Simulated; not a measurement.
**Run report: MgZn12In7O24 (charge −1), single-point calculation (part 1 of 3)**

System: MgZn12In7O24 (defect cell, 44 atoms in the cell, total charge −1).
Method: DFT PBE, scalar-relativistic, plane waves, PAW, spin-polarised.

The structure derives from a Materials Project entry.

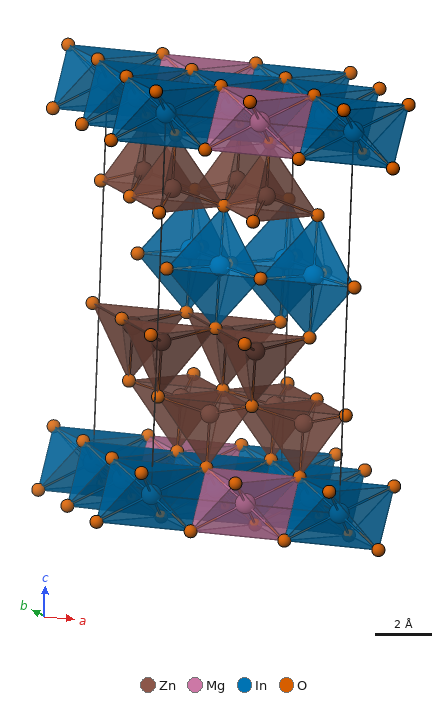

Fig. 1: The structure (polyhedral view of the cell of the calculation, seen slightly off an axis; polyhedra are completed across the faces of the cell). An atom can appear more than once, as a periodic image.

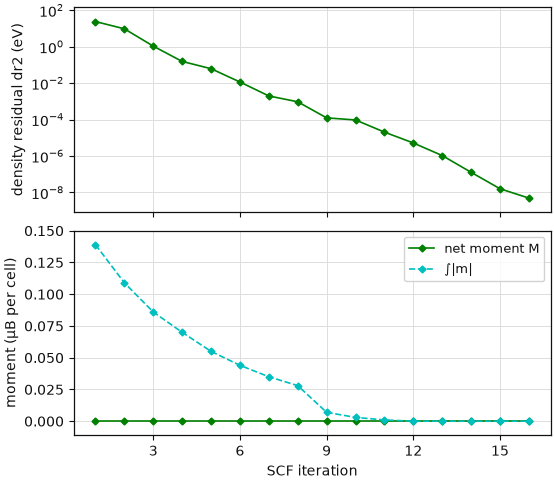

Fig. 2: Convergence of the self-consistent field: density residual dr2 and magnetic moment against the SCF iteration. The residual falls at every step. The net moment stays at 0.0 μB per cell, and ∫|m| falls to zero.

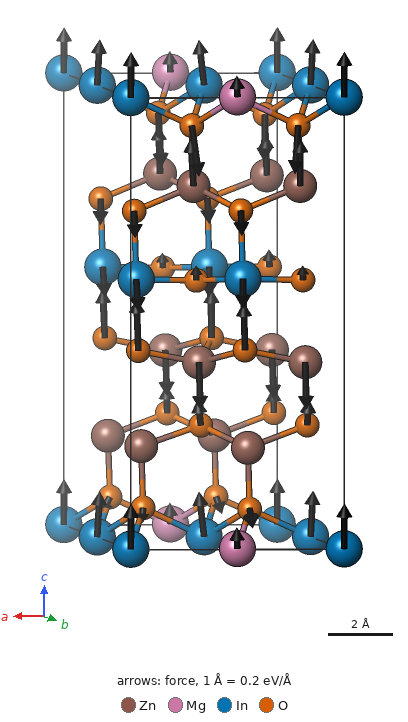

Fig. 3: Forces on the atoms as black arrows (ball-and-stick view of the cell of the calculation, seen at an oblique angle); the smallest are left out. The largest act on O37 (0.35 eV/Å); O33, O39 (0.33 eV/Å); Zn12 (0.31 eV/Å); O34, O35, O38 (0.31 eV/Å), among others. Atoms are counted from 1 in the order of the input and aren't labelled in the picture. The geometry is not a stationary point of this energy.

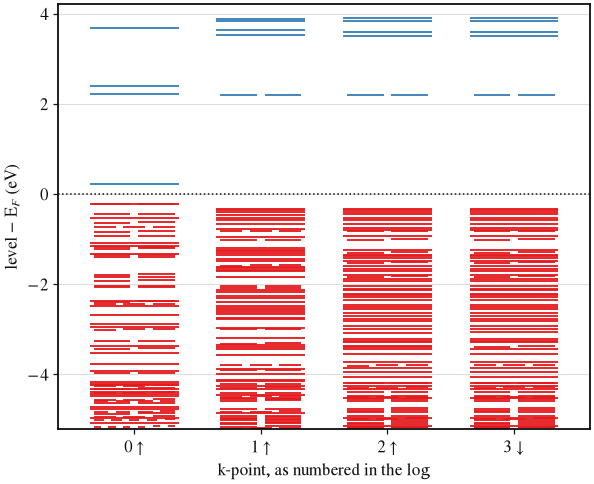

Fig. 4: Kohn–Sham levels near the Fermi level (dotted) at the few k-points that the log prints; levels within 0.02 eV of each other stand side by side. Among these points the highest filled and lowest empty levels are 0.42 eV apart, which is the gap on the mesh.

The input and output of the run follow.

The input:
```yaml
crystal:
  lattice:
    - [6.913368, 0.0, 0.0]
    - [-3.456684, -5.987154, -1.0e-06]
    - [0.0, 1.995718, -14.162678]
  atoms:
    - { symbol: Zn, position: [0.6319151972, 0.2635723894, 0.792083628] }
    - { symbol: Zn, position: [0.1324194244, 0.7639494275, 0.7918552001] }
    - { symbol: Zn, position: [0.6319660301, 0.7639106501, 0.791945113] }
    - { symbol: Zn, position: [0.1313474597, 0.2624276055, 0.7877468748] }
    - { symbol: Zn, position: [0.8692643997, 0.7382177324, 0.2148750296] }
    - { symbol: Zn, position: [0.3688304558, 0.2367402618, 0.2106542614] }
    - { symbol: Zn, position: [0.8681207436, 0.2367811433, 0.2105362615] }
    - { symbol: Zn, position: [0.3690257269, 0.7375675991, 0.2107414093] }
    - { symbol: Zn, position: [0.565621571, 0.1309303016, 0.3938094941] }
    - { symbol: Zn, position: [0.0666464076, 0.6310768822, 0.3943284251] }
    - { symbol: Zn, position: [0.5649106849, 0.6311449933, 0.3943801583] }
    - { symbol: Zn, position: [0.0662185263, 0.1322074728, 0.3941502987] }
    - { symbol: Mg, position: [0.5008940219, 0.0011825844, 0.0021657709], spin: 0.2 }
    - { symbol: In, position: [0.0008121968, 0.5005130069, 0.0011138158] }
    - { symbol: In, position: [0.4998686308, 0.500325673, 0.0011283488] }
    - { symbol: In, position: [0.0004251936, 0.0001765649, 0.0011545602] }
    - { symbol: In, position: [0.9319291065, 0.8632129031, 0.5910082962] }
    - { symbol: In, position: [0.432322474, 0.3638145557, 0.5911422342] }
    - { symbol: In, position: [0.9316636448, 0.3637243784, 0.5911957462] }
    - { symbol: In, position: [0.4321868285, 0.8638886578, 0.5920266341] }
    - { symbol: O, position: [0.9574098035, 0.9142950382, 0.7450867967] }
    - { symbol: O, position: [0.4581468219, 0.4151849607, 0.7451509431] }
    - { symbol: O, position: [0.957188261, 0.4150131676, 0.7452208266] }
    - { symbol: O, position: [0.4577728507, 0.9149113577, 0.7456327352] }
    - { symbol: O, position: [0.5422832673, 0.0843033998, 0.2522254608] }
    - { symbol: O, position: [0.0427012475, 0.5839508315, 0.2525006111], spin: 0.05 }
    - { symbol: O, position: [0.5417238489, 0.5839395817, 0.2525348664], spin: 0.05 }
    - { symbol: O, position: [0.0424253823, 0.0848001848, 0.2524493893], spin: 0.05 }
    - { symbol: O, position: [0.5965366292, 0.1929025902, 0.5798980647] }
    - { symbol: O, position: [0.0969936579, 0.6931499921, 0.5795880488] }
    - { symbol: O, position: [0.5967524598, 0.6932064767, 0.5793268515] }
    - { symbol: O, position: [0.0969602418, 0.1936665447, 0.5814214764] }
    - { symbol: O, position: [0.9054240582, 0.8102616646, 0.4302836276] }
    - { symbol: O, position: [0.4050941962, 0.3100571744, 0.4309627761] }
    - { symbol: O, position: [0.9052498846, 0.3101077994, 0.4310008599] }
    - { symbol: O, position: [0.4054063738, 0.8104642688, 0.4310490735] }
    - { symbol: O, position: [0.6543205707, 0.3083851948, 0.9286909738], spin: 0.06 }
    - { symbol: O, position: [0.1559388051, 0.8099045733, 0.9283911053], spin: 0.05 }
    - { symbol: O, position: [0.654881847, 0.8100885485, 0.9285079884], spin: 0.05 }
    - { symbol: O, position: [0.1539256272, 0.307945136, 0.9251354254] }
    - { symbol: O, position: [0.845749217, 0.691235303, 0.0756872854] }
    - { symbol: O, position: [0.3464910968, 0.1897175631, 0.0725264806], spin: 0.06 }
    - { symbol: O, position: [0.8431821767, 0.1896898564, 0.0724354611], spin: 0.07 }
    - { symbol: O, position: [0.3471106976, 0.6936731867, 0.0726383658], spin: 0.06 }
magnetization:
  spin_polarized: true
total_charge: -1
basis:
  ecutwfc: 420
  fft_grid_basis: typed
kpoints:
  mp_grid: { grid: [2, 2, 1] }
hamiltonian:
  xc: pbe
  pseudopotentials: { kind: paw }
scf:
  occupations: { method: gaussian, width: 0.05 }
output:
  forces: true
  stress: false
  eigenvalues: true
  bader: true
  write_density: true
  volumetric_format: npy
  populations: true
```

Launch command:
```bash
dft run input.yaml --threads 4 --pin off --max-ram 10240MiB --backend cpu --events-out ev --progress --plain --runs-dir out
```

Output:
```
Engine: dft, x86_64-unknown-linux-gnu
Pseudopotentials: kind: paw
Pseudopotential: Zn, paw, valence charge 12, recommended cutoff 420 eV (normal), Zn.paw
Pseudopotential: Mg, paw, valence charge 10, recommended cutoff 420 eV (normal), Mg.paw
Pseudopotential: In, paw, valence charge 13, recommended cutoff 420 eV (normal), In.paw
Pseudopotential: O, paw, valence charge 6, recommended cutoff 420 eV (normal), O.paw
Functional definition: PBE
  parameter kappa = 0.804
  parameter beta = 0.06672455060314922
  exchange = pbe_x(kappa = kappa, mu = beta*pi^2/3)
  correlation = pbe_c(beta = beta)
Crystal: 44 atoms, lattice volume = 586.213 Å³
Basis set: ecut = 420 eV, 11459 PW (Γ), exchange–correlation on 96×96×192 points (8 copies of the dense FFT grid, shifted against one another)
Bands: 240, of which v1, the nominal top of the filled ones, is band 195 counted from 1 (194 counted from 0)
Symmetry: 1 space group operations
Space group: P1 (ITA 1), of the structure as read, at distance tolerance 8.4e-5 Å
Magnetic group: BNS 1.1 (UNI 1), of the structure as read, at distance tolerance 8.4e-5 Å
k-points: 4
Non-local potential: Zn, projectors of the file, l = 0: 2, l = 1: 2, l = 2: 3, l = 3: 1
Non-local potential: Mg, projectors of the file, l = 0: 3, l = 1: 2, l = 2: 1
Non-local potential: In, projectors of the file, l = 0: 2, l = 1: 2, l = 2: 2, l = 3: 2
Non-local potential: O, projectors of the file, l = 0: 2, l = 1: 2, l = 2: 1
PAW form: soft (Blöchl's): semilocal exchange-correlation on the pseudo side does not see the compensation charge
PAW one-centre angular grid: Zn, 590 points (default); XC on 64 Gauss nodes
PAW one-centre angular grid: Mg, 110 points (default); XC on 64 Gauss nodes
PAW one-centre angular grid: In, 590 points (default); XC on 64 Gauss nodes
PAW one-centre angular grid: O, 110 points (default); XC on 64 Gauss nodes
Initial density: superposition of atomic densities (chi_scale 0.1, normalization cell, long waves kept (reshape's long-wave potential 0.56 eV rms))
Starting moments: Σ|m| = 0.7 μB on 10 of 44 sites
Initial wavefunctions: pseudopotential atomic-orbital guess
Functional: x = pbe(κ = 0.804, μ = 0.2195149727645171), c = pbe(β = 0.06672455060314922)
SCF iter   1: F=—  HF=-94558.559030 eV  |F-HF|=—  |Δ(HF+E_count)|=         —  Δρ=4.07e-2 (↑3.99e-2 ↓4.07e-2)  dr2=2.38e1  dr2_m=1.04e-1  M=0.000 μB ∫|m|=0.139 μB  β_m=0.30  ethr=3.10e-3  ⟨swp⟩=5.4  Hψ=7076  notcnv=0  defer=78
preconditioner: auto → Resta (q_TF=auto, 2.549 Å⁻¹)  ε∞=5.2  [insulator: Δε(μ)=0.708 eV  Ē_g=14.578 eV  σ=0.050 eV  W_gap=1.00  n_scr=160 (ndim 8)  ℏωp=30.0 eV  f_vac=0.004  D(μ)=0.00/eV (n_scr^D=0)  ε∞_Penn≈5.2]
spin=Collinear: Resta preconditioning applied to the charge; magnetization (m = ρ↑ − ρ↓) channel mixes plain (no charge-response kernel on spin).
SCF iter   2: F=—  HF=-94554.035401 eV  |F-HF|=—  |Δ(HF+E_count)|=    4.52e0  Δρ=2.41e-2 (↑2.35e-2 ↓2.41e-2)  dr2=9.55e0  dr2_m=5.28e-2  M=0.000 μB ∫|m|=0.109 μB  β_m=0.30  ethr=3.10e-3  ⟨swp⟩=2.0  Hψ=3304  notcnv=0  defer=314
SCF iter   3: F=—  HF=-94551.740701 eV  |F-HF|=—  |Δ(HF+E_count)|=    2.29e0  Δρ=7.25e-3 (↑6.96e-3 ↓7.25e-3)  dr2=1.07e0  dr2_m=2.68e-2  M=0.000 μB ∫|m|=0.086 μB  β_m=0.30  ethr=2.45e-3  ⟨swp⟩=2.2  Hψ=3063  notcnv=0  defer=308
SCF iter   4: F=—  HF=-94551.450168 eV  |F-HF|=—  |Δ(HF+E_count)|=   2.91e-1  Δρ=3.50e-3 (↑3.50e-3 ↓3.27e-3)  dr2=1.55e-1  dr2_m=1.34e-2  M=0.000 μB ∫|m|=0.070 μB  β_m=0.30  ethr=2.74e-4  ⟨swp⟩=2.0  Hψ=3590  notcnv=0  defer=308
SCF iter   5: F=—  HF=-94551.544043 eV  |F-HF|=—  |Δ(HF+E_count)|=   9.39e-2  Δρ=2.47e-3 (↑2.47e-3 ↓2.45e-3)  dr2=6.18e-2  dr2_m=7.12e-3  M=0.000 μB ∫|m|=0.055 μB  β_m=0.30  ethr=3.97e-5  ⟨swp⟩=2.0  Hψ=3224  notcnv=0  defer=308
SCF iter   6: F=—  HF=-94551.570134 eV  |F-HF|=—  |Δ(HF+E_count)|=   2.61e-2  Δρ=1.26e-3 (↑1.08e-3 ↓1.26e-3)  dr2=1.15e-2  dr2_m=3.70e-3  M=0.000 μB ∫|m|=0.044 μB  β_m=0.30  ethr=1.58e-5  ⟨swp⟩=2.0  Hψ=3502  notcnv=0  defer=308
SCF iter   7: F=—  HF=-94551.568881 eV  |F-HF|=—  |Δ(HF+E_count)|=   1.25e-3  Δρ=7.08e-4 (↑6.72e-4 ↓7.08e-4)  dr2=1.98e-3  dr2_m=1.92e-3  M=0.000 μB ∫|m|=0.035 μB  β_m=0.30  ethr=2.94e-6  ⟨swp⟩=2.0  Hψ=2912  notcnv=0  defer=308
Mixer restart at iter 7: flushing history
spin-set hold released at iteration 7 (site moments contracting): the magnetisation degrees of freedom join the quasi-Newton model from the next iteration; the mixer history was flushed
SCF iter   8: F=—  HF=-94551.570389 eV  |F-HF|=—  |Δ(HF+E_count)|=   1.51e-3  Δρ=5.11e-4 (↑4.87e-4 ↓5.11e-4)  dr2=9.44e-4  dr2_m=1.02e-3  M=0.000 μB ∫|m|=0.028 μB  β_m=0.65  ethr=5.07e-7  ⟨swp⟩=2.6  Hψ=2861  notcnv=0  defer=308
SCF iter   9: F=—  HF=-94551.573282 eV  |F-HF|=—  |Δ(HF+E_count)|=   2.89e-3  Δρ=8.41e-5 (↑8.41e-5 ↓8.05e-5)  dr2=1.24e-4  dr2_m=1.30e-5  M=0.000 μB ∫|m|=0.007 μB  β_m=0.68  ethr=2.42e-7  ⟨swp⟩=2.0  Hψ=3235  notcnv=0  defer=308
SCF iter  10: F=—  HF=-94551.573402 eV  |F-HF|=—  |Δ(HF+E_count)|=   1.20e-4  Δρ=7.11e-5 (↑6.99e-5 ↓7.11e-5)  dr2=9.51e-5  dr2_m=2.25e-6  M=0.000 μB ∫|m|=0.003 μB  β_m=0.68  ethr=3.18e-8  ⟨swp⟩=2.0  Hψ=3146  notcnv=0  defer=308
SCF iter  11: F=—  HF=-94551.572937 eV  |F-HF|=—  |Δ(HF+E_count)|=   4.66e-4  Δρ=2.99e-5 (↑2.72e-5 ↓2.99e-5)  dr2=2.05e-5  dr2_m=3.76e-7  M=0.000 μB ∫|m|=0.001 μB  β_m=0.76  ethr=2.44e-8  ⟨swp⟩=2.0  Hψ=3126  notcnv=0  defer=308
SCF iter  12: F=—  HF=-94551.572951 eV  |F-HF|=—  |Δ(HF+E_count)|=   1.41e-5  Δρ=1.54e-5 (↑1.54e-5 ↓1.43e-5)  dr2=5.20e-6  dr2_m=3.64e-8  M=0.000 μB ∫|m|=0.000 μB  β_m=0.79  ethr=5.26e-9  ⟨swp⟩=2.0  Hψ=3076  notcnv=0  defer=308
SCF iter  13: F=—  HF=-94551.572955 eV  |F-HF|=—  |Δ(HF+E_count)|=   3.92e-6  Δρ=6.70e-6 (↑6.70e-6 ↓6.67e-6)  dr2=1.06e-6  dr2_m=3.56e-10  M=0.000 μB ∫|m|=0.000 μB  β_m=0.75  ethr=1.33e-9  ⟨swp⟩=2.0  Hψ=3028  notcnv=0  defer=308
SCF iter  14: F=—  HF=-94551.572955 eV  |F-HF|=—  |Δ(HF+E_count)|=   5.04e-7  Δρ=2.74e-6 (↑2.74e-6 ↓2.33e-6)  dr2=1.28e-7  dr2_m=1.92e-9  M=-0.000 μB ∫|m|=0.000 μB  β_m=0.71  ethr=2.72e-10  ⟨swp⟩=2.0  Hψ=3024  notcnv=0  defer=308
SCF iter  15: F=—  HF=-94551.572955 eV  |F-HF|=—  |Δ(HF+E_count)|=   2.72e-8  Δρ=1.27e-6 (↑9.80e-7 ↓1.27e-6)  dr2=1.60e-8  dr2_m=1.84e-9  M=-0.000 μB ∫|m|=0.000 μB  β_m=0.80  ethr=2.56e-11  ⟨swp⟩=12.5  Hψ=9826  notcnv=0
SCF iter  16: F=-94551.572955 eV  HF=-94551.572955 eV  |F-HF|=2.18e-9  |Δ(HF+E_count)|=   9.84e-9  Δρ=6.41e-7 (↑6.41e-7 ↓5.54e-7)  dr2=4.91e-9  dr2_m=3.88e-10  M=-0.000 μB ∫|m|=0.000 μB  ethr=4.10e-12  ⟨swp⟩=3.0  Hψ=4359  notcnv=0
SCF 1 converged in 16 iterations: F = -94551.572955 eV  dr2 = 4.91e-9
  greatest PAW one-centre occupation: 1.000 electrons in one spin orbital (limit 2), on the Mg atom at site 12 (counted from 0), in its partial waves of l = 0
WARN: the starting moments were not kept: the SCF closed with an absolute magnetisation of 4.0e-5 μB, where they sum to 0.7 μB in size (10 sites). That is at most 0.1 of that sum. Measured as dr2_m measures the in/out step, that magnetisation stands 9.2e-11 eV from none, at or under the dr2_threshold of 1.0e-7 eV: it is no larger than a step whose dr2_m would equal this threshold. The system may hold no moment; this SCF shows only that its start led to no more than that. To try another start: raise the starting moments (crystal.atoms[].spin, magnetization.per_species, magnetization.initial_magnetization, or on a non-collinear deck that types none of these the spinor_matrix: blocks that start its atoms; where the total moment is fixed, keep their sum and leave initial_magnetization as it is; typed ones take the place of any that the run laid by itself, positive ones on a crystal's lanthanoids without a Hubbard term where scf.initial_density.shell_occupations: [] is typed) or, if the notice of its spin-set hold's release reads "site moments contracting" or "site moments show no strong build", lengthen the hold (scf.mixing.spin_hold: { on: { confirm: 4 } }). Each may lead to a state that holds a moment. A second SCF, from the converged charge density, with the starting moments and any scf.initial_density.shell_occupations laid on it anew, would have followed, and was not run: the deck does not ask for one (magnetization.retry_lost_moments is false, the default). To let it run, set magnetization.retry_lost_moments: true and run the deck again, where that key's refused combinations let it; where memory then withholds it, that run's warning says so.
SCF converged after 16 iterations
Magnetization: -0.0000 μB (195.0000 up, 195.0000 down)
Absolute magnetization: 0.0000 μB (∫|ρ↑−ρ↓|, with the PAW one-centre terms)
Spin contamination: 0.0000 ħ² per cell (⟨S²⟩ above its minimum at these occupations)
Per-site moments (μB) at R_I (Å): [(1.8465709610625295e-8, 0.7980764294198477), (1.6082561295735613e-8, 0.7976593164368516), (1.6368073495584626e-8, 0.7978164343386928), (4.637569702409457e-9, 0.8026387727927551), (2.7268435150253354e-8, 0.8131506835131975), (1.913827023988893e-8, 0.8069675250963243), (2.1024772349777082e-8, 0.8068133584612165), (1.9624944712554507e-8, 0.806829768821074), (-6.498936183374231e-9, 0.8271499536984774), (1.6291239581932652e-8, 0.8285737539820047), (1.6467724496206598e-8, 0.8286759325103836), (1.589855296569646e-8, 0.8278317152488139), (1.6060890555535906e-7, 0.9138267336989324), (1.8856460173477967e-7, 0.9254807136508272), (1.776360885896009e-7, 0.9250773335947059), (1.7712570561444337e-7, 0.9246589764763424), (3.700477342224331e-9, 0.8256643478059451), (3.631937756472814e-9, 0.8256516078387233), (3.704240050371561e-9, 0.8256562885837664), (4.4082665125913245e-9, 0.8255970260391803), (7.399340778755527e-8, 0.8615010626329597), (9.056486502955368e-8, 0.8613596573986384), (8.842425579569968e-8, 0.8610852523451034), (9.278976019985753e-8, 0.8655676514228504), (3.415507236980623e-7, 0.8271499536984774), (-1.9397038125317445e-6, 0.8285737539820047), (-1.9460524110839733e-6, 0.8286759325103836), (-1.940998021151442e-6, 0.8278317152488139), (1.3336287681823035e-8, 0.8255970260391803), (1.4279080642389841e-8, 0.8256643478059451), (1.764040890508425e-8, 0.8258035811729881), (2.442399663138195e-8, 0.8259152465562046), (1.172951266105965e-7, 0.8514391933173331), (7.391294089839594e-8, 0.849447386939543), (7.314038221549601e-8, 0.8494722419979571), (6.912212221469722e-8, 0.8490720897855059), (-2.156439077206411e-6, 0.7980764294198477), (-1.7003890205015981e-6, 0.7976593164368516), (-1.6846538489579701e-6, 0.7978164343386928), (7.602363999245666e-7, 0.8026387727927551), (8.735768108203487e-7, 0.8131506835131975), (-1.9375140762099586e-6, 0.8069675250963243), (-2.3995033663686035e-6, 0.8068133584612165), (-1.9622759082689343e-6, 0.806829768821074)]
Free energy (F): -94551.572955 eV
Harris-Foulkes:  -94551.572955 eV  (|F-HF|=2.18e-9)
Internal energy: -94551.572955 eV  (E = F + TS)
E sigma→0 (E₀):  -94551.572955 eV
Fermi energy:    7.194067 eV
--- Per-component energies (eV) ---
  E_band       = -299.206443
  E_kinetic    = 7549.800174
  E_local      = -38273.801741  (includes V_loc(G=0)·N_el)
  E_nonlocal   = 11287.029209
  E_hartree    = 15327.129572
  E_xc         = -4928.402477
  E_vxc        = -3586.625395  (∫ρ·V_xc dr)
  E_paw        = -55203.112562  (= ΣΔE_a)
  E_vpaw       = -7929.919821  (= ΣTr[D̂ρ^β])
  E_aug_tail   = 0.053835  (compensation charges beyond the density's cutoff)
  E_ewald      = -30310.268964
  E_smearing   = -0.000000  (= −TS)
  E_closure    = 0.000000  (closes the sum)
  E_deformation_potential = -14.236441  (in the stress; not in F)
  Σ components = -94551.572955   (vs F -94551.572955, Δ=0.00e0)
```

The run behind this (44 atoms in its input) took 3.7 min (wall time) on 4 threads of Intel Xeon Platinum 8259CL (Skylake/Cascade Lake), with a peak memory of 3 GiB. The host was shared with other jobs. The program was a development build.
